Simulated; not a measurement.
Single-point calculation, with input and output: Zn$_{3}$Cu

Zn$_{3}$Cu (Cmmm, 4 atoms in the cell), computed with DFT PBEsol, scalar-relativistic, plane waves, PAW, no spin polarisation.

The structure derives from a Materials Project entry. Figures and captions count atoms from 1; the log counts them from 0 in places.

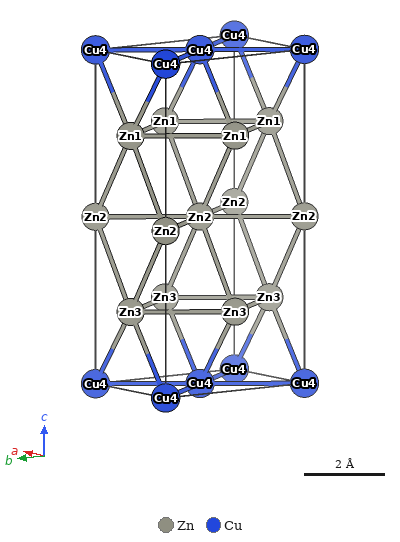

Figure 1. The structure as given in the input (ball-and-stick view of the cell 2 times as large as that of the calculation, set on its symmetry axes, seen at an oblique angle; atoms are numbered from 1 in the order of the input). An atom can appear more than once, as a periodic image. Near neighbours in the periodic cell (some may lie outside the picture): Zn has 2 Cu at 2.52 Å and 6 Zn at 2.64 to 2.71 Å; Zn has 8 Zn at 2.64 to 2.71 Å; Cu has 4 Cu at 2.64 Å and 4 Zn at 2.52 Å.

**Results in brief**

```json
{"quantity": "outcome", "value": "converged"}
{"quantity": "space group (tolerance 0.01 Å)", "value": "Cmmm (65)"}
{"quantity": "electrons treated", "value": "55"}
{"quantity": "free energy", "value": "−16431.3765 eV"}
{"quantity": "Fermi energy", "value": "12.648 eV"}
{"quantity": "gap on the k-point mesh", "value": "none (metallic)"}
{"quantity": "pressure", "value": "−6.02 GPa"}
{"quantity": "largest force (length of the vector)", "value": "0.032 eV/Å"}
{"quantity": "hardware", "value": "2 threads of Intel Xeon @ 2.80GHz (Skylake/Cascade Lake), 24 GiB of memory available, shared host"}
{"quantity": "wall time", "value": "2.2 s (CPU time 4 s)"}
{"quantity": "peak memory", "value": "0.44 GiB"}
```

**Remarks**

The cell is under a tension of 6.0 GPa at this level, so it is not at its volume of zero pressure.

**Input**
```yaml
crystal:
  lattice:
    - [1.515006, -2.16659, 0.0]
    - [1.515006, 2.16659, 0.0]
    - [0.0, 0.0, 8.541038]
  atoms:
    - { symbol: Zn, position: [0.5, 0.5, 0.76368] }
    - { symbol: Zn, position: [0.0, 0.0, 0.5] }
    - { symbol: Zn, position: [0.5, 0.5, 0.23632] }
    - { symbol: Cu, position: [0.0, 0.0, 0.0] }
basis:
  ecutwfc: 420
kpoints:
  mp_grid: { grid: [8, 8, 2] }
hamiltonian:
  xc: pbesol
scf:
  occupations: { method: gaussian, width: 0.1 }
output:
  forces: true
  stress: true
  eigenvalues: true
```

Launched with:
```bash
dft run input.yaml --threads 2 --pin off --max-ram 5120MiB --backend cpu --events-out ev --progress --plain --runs-dir out
```

**Output**
```
Engine: dft, x86_64-unknown-linux-gnu
Pseudopotentials: kind: paw
Pseudopotential: Zn, paw, valence charge 12, recommended cutoff 420 eV (normal), Zn.paw
Pseudopotential: Cu, paw, valence charge 19, recommended cutoff 420 eV (normal), Cu.paw
Functional definition: PBEsol
  exchange = pbesol_x
  correlation = pbesol_c
Crystal: 4 atoms, lattice volume = 56.070 Å³
Basis set: ecut = 420 eV, 1091 PW (Γ), exchange–correlation on 36×36×120 points (8 copies of the dense FFT grid, shifted against one another)
Bands: 33, of which v1, the nominal top of the filled ones, is band 28 counted from 1 (27 counted from 0)
Symmetry: 8 space group operations
Space group: Cmmm (ITA 65), of the structure as read, at distance tolerance 3.8e-5 Å
k-points: 42 of 128
Non-local potential: Zn, projectors of the file, l = 0: 2, l = 1: 2, l = 2: 3, l = 3: 1
Non-local potential: Cu, projectors of the file, l = 0: 3, l = 1: 2, l = 2: 3, l = 3: 1
PAW form: soft (Blöchl's): semilocal exchange-correlation on the pseudo side does not see the compensation charge
PAW frozen core: Zn, regenerated for the run's functional, and the local potential with it (the file was generated under x = pbe(κ = 0.804, μ = 0.2195149727645171), c = pbe(β = 0.06672455060314922))
PAW frozen core: Cu, regenerated for the run's functional, and the local potential with it (the file was generated under x = pbe(κ = 0.804, μ = 0.2195149727645171), c = pbe(β = 0.06672455060314922))
PAW one-centre angular grid: Zn, 590 points (default); XC on 64 Gauss nodes
PAW one-centre angular grid: Cu, 590 points (default); XC on 64 Gauss nodes
Initial density: superposition of atomic densities (neutral atoms: chi_scale 0, normalization atom), corrected by the library's trained network
Initial wavefunctions: pseudopotential atomic-orbital guess
Functional: x = pbesol(κ = 0.804, μ = 0.12345679012345678), c = pbesol(β = 0.046)
SCF iter   1: F=—  HF=-16431.383859 eV  |F-HF|=—  |Δ(HF+E_count)|=         —  Δρ=9.09e-3  dr2=2.93e-2  ethr=1.77e-3  ⟨swp⟩=6.2  Hψ=5523  notcnv=0
preconditioner: auto → Kerker (q_TF=auto, 2.720 Å⁻¹)  [metal: Δε(μ)=0.112 eV  Ē_g=10.846 eV  σ=0.100 eV  W_gap=0.49  n_scr=18 (ndim 8)  ℏωp=34.0 eV  f_vac=0.000  D(μ)=0.72/eV (n_scr^D=4)]
SCF iter   2: F=—  HF=-16431.377974 eV  |F-HF|=—  |Δ(HF+E_count)|=   5.88e-3  Δρ=1.25e-3  dr2=7.12e-3  ethr=5.33e-5  ⟨swp⟩=2.5  Hψ=2915  notcnv=0  defer=12
preconditioner: auto → Resta (q_TF=auto, 2.720 Å⁻¹)  ε∞=10.7  [insulator: Δε(μ)=0.115 eV  Ē_g=10.898 eV  σ=0.100 eV  W_gap=0.50  n_scr=18 (ndim 8)  ℏωp=34.0 eV  f_vac=0.000  D(μ)=0.71/eV (n_scr^D=4)  ε∞_Penn≈10.7]
SCF iter   3: F=—  HF=-16431.377043 eV  |F-HF|=—  |Δ(HF+E_count)|=   9.31e-4  Δρ=1.07e-3  dr2=2.42e-3  ethr=1.29e-5  ⟨swp⟩=1.2  Hψ=1355  notcnv=0  defer=12
SCF iter   4: F=—  HF=-16431.376600 eV  |F-HF|=—  |Δ(HF+E_count)|=   4.44e-4  Δρ=4.16e-4  dr2=9.97e-5  ethr=4.39e-6  ⟨swp⟩=1.4  Hψ=1388  notcnv=0  defer=12
SCF iter   5: F=—  HF=-16431.376527 eV  |F-HF|=—  |Δ(HF+E_count)|=   7.30e-5  Δρ=1.54e-4  dr2=2.05e-5  ethr=1.81e-7  ⟨swp⟩=2.0  Hψ=2350  notcnv=0  defer=12
SCF iter   6: F=—  HF=-16431.376525 eV  |F-HF|=—  |Δ(HF+E_count)|=   2.29e-6  Δρ=4.08e-5  dr2=1.52e-6  ethr=3.73e-8  ⟨swp⟩=2.1  Hψ=2213  notcnv=0  defer=12
SCF iter   7: F=-16431.376524 eV  HF=-16431.376524 eV  |F-HF|=3.65e-8  |Δ(HF+E_count)|=   2.44e-7  Δρ=1.02e-5  dr2=8.51e-8  ethr=1.82e-10  ⟨swp⟩=7.4  Hψ=7482  notcnv=0
SCF 1 converged in 7 iterations: F = -16431.376524 eV  dr2 = 8.51e-8
  greatest PAW one-centre occupation: 1.000 electrons in one spin orbital (limit 2), on the Cu atom at site 3 (counted from 0), in its partial waves of l = 0
```

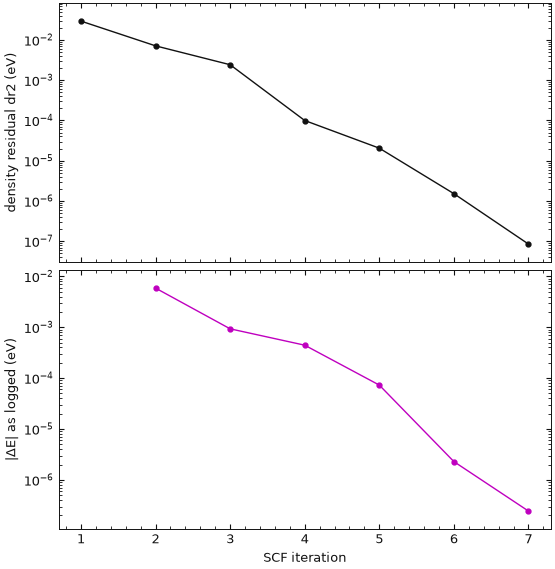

Figure 2. Convergence of the self-consistent field: density residual dr2 and size of the energy change against the SCF iteration. The residual falls at every step.

```
SCF converged after 7 iterations
Free energy (F): -16431.376524 eV
Harris-Foulkes:  -16431.376524 eV  (|F-HF|=3.65e-8)
Internal energy: -16431.373105 eV  (E = F + TS)
E sigma→0 (E₀):  -16431.374815 eV
Entropy (-TS):   -0.003419 eV (-0.855 meV/atom)
Fermi energy:    12.647979 eV
--- Per-component energies (eV) ---
  E_band       = -247.847846
  E_kinetic    = 693.499267
  E_local      = -9831.049415  (includes V_loc(G=0)·N_el)
  E_nonlocal   = 2229.296790
  E_hartree    = 4280.892042
  E_xc         = -497.602458
  E_vxc        = -274.808931  (∫ρ·V_xc dr)
  E_paw        = -6992.046489  (= ΣΔE_a)
  E_vpaw       = -1626.572498  (= ΣTr[D̂ρ^β])
  E_aug_tail   = -0.000802  (compensation charges beyond the density's cutoff)
  E_ewald      = -6316.960308
  E_core_change = 2.598267  (= ΣΔE_core)
  E_smearing   = -0.003419  (= −TS)
  E_closure    = 0.000000  (closes the sum)
  Σ components = -16431.376524   (vs F -16431.376524, Δ=0.00e0)
--- Forces (eV/Å), atoms counted from 1 ---
  atom   1  Zn     0.00000000     0.00000000    -0.03233345
  atom   2  Zn     0.00000000     0.00000000     0.00000000
  atom   3  Zn     0.00000000     0.00000000     0.03233345
  atom   4  Cu     0.00000000     0.00000000     0.00000000
  max |Σ_I F_I| component: 0.00e0 eV/Å
--- Stress (GPa, compression-positive) ---
       -5.782221       0.000000       0.000000
        0.000000      -5.262665       0.000000
        0.000000       0.000000      -7.026816
  P = ⅓ Tr σ = -6.0239 GPa (-60.239 kbar)
--- Band table (eV; the first three rows and the last of 42) ---
  k-point 0: bands = ["-100.0574", "-57.6601", "-57.5540", "-57.4955", "1.9775", "3.5405", "3.8161", "4.4130", "4.4937", "4.5360", "4.6091", "4.8787", "4.9434", "5.0522", "5.1651", "5.1864", "5.1920", "5.2167", "5.2631", "5.3233", "5.3300", "5.4226", "8.6432", "9.0006", "9.8040", "9.9055", "9.9999", "10.2085", "12.8758", "21.8458", "22.4748", "25.1473", "26.2711"]
  k-point 1: bands = ["-100.0574", "-57.6601", "-57.5540", "-57.4955", "2.3279", "2.6975", "3.9588", "4.4163", "4.4436", "4.5276", "4.6142", "4.6869", "4.8967", "5.1432", "5.1632", "5.1653", "5.2060", "5.2630", "5.3260", "5.3274", "5.4485", "7.1105", "7.3001", "9.0006", "9.1518", "9.8029", "9.9060", "9.9999", "15.8586", "17.1891", "25.6957", "26.1215", "26.7071"]
  k-point 2: bands = ["-100.0570", "-57.6595", "-57.5567", "-57.4989", "2.3704", "3.8390", "4.0170", "4.4486", "4.5429", "4.5766", "4.6815", "4.7496", "4.7671", "5.0042", "5.1601", "5.1715", "5.1785", "5.2607", "5.2873", "5.3092", "5.5174", "5.6592", "8.7466", "9.0463", "9.4640", "9.9077", "9.9457", "11.1050", "13.0911", "21.7569", "22.2015", "22.7709", "23.7647"]
  k-point 41: bands = ["-100.0518", "-57.6536", "-57.5745", "-57.5441", "4.1237", "4.1652", "4.2108", "4.2157", "4.5600", "4.5879", "4.8853", "4.9818", "5.0480", "5.1176", "5.2960", "5.4220", "5.5629", "5.6194", "5.6303", "8.2877", "8.5009", "9.4332", "9.5406", "10.5317", "10.9080", "10.9542", "12.1595", "13.3642", "15.1375", "15.6530", "16.0008", "16.2792", "18.1500"]
```

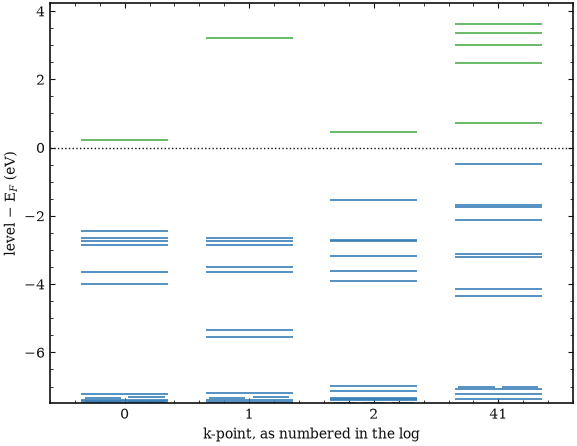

Figure 3. Kohn–Sham levels near the Fermi level (dotted) at the few k-points that the log prints; levels within 0.02 eV of each other stand side by side. The system is metallic on the full mesh.
